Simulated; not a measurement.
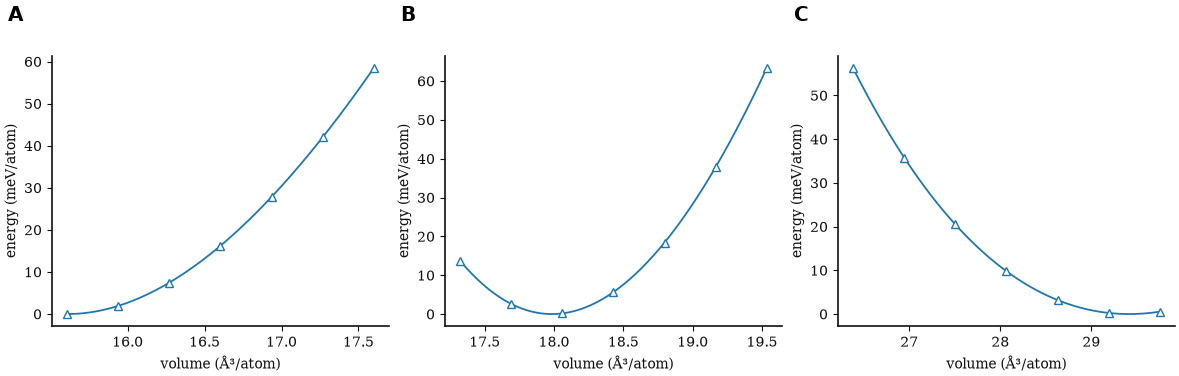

Each panel shows the energy against volume for one of these solids: Al, Fm-3m (No. 225); HgSe, F-43m (No. 216); Nb, Im-3m (No. 229).

How it was computed, with an electronic-structure code: plane-wave DFT, no spin polarisation; energies at scaled volumes of the given cell, shape and fractions fixed, counted from the fit's minimum, third-order Birch-Murnaghan fit. Level: RPBE with D4.

> Which panel belongs to which solid?

A is Al (energy from 0.00 meV/atom to 58.42 meV/atom, V0 15.61 Å³/atom, B0 91.4 GPa); B is Nb (energy from 0.16 meV/atom to 63.32 meV/atom, V0 17.98 Å³/atom, B0 171 GPa); C is HgSe (energy from 0.25 meV/atom to 56.24 meV/atom, V0 29.41 Å³/atom, B0 46.2 GPa).

For Al, limits of the calculation: the fit and the printed pressures may not fully agree, or the minimum may lie near the end of the range; the functional was run on potentials made for another functional.

For HgSe, limits of the calculation: the functional was run on potentials made for another functional; spin-orbit coupling left out, heavy elements.

For Nb, limits of the calculation: the functional was run on potentials made for another functional.

Run times: 3 timed runs behind this (RPBE+D4 equation of state) needed 2.5 to 60 s of wall time each, on 2 threads of various Arm Neoverse and Intel Xeon processors. The hosts were shared, and the program was a development build.
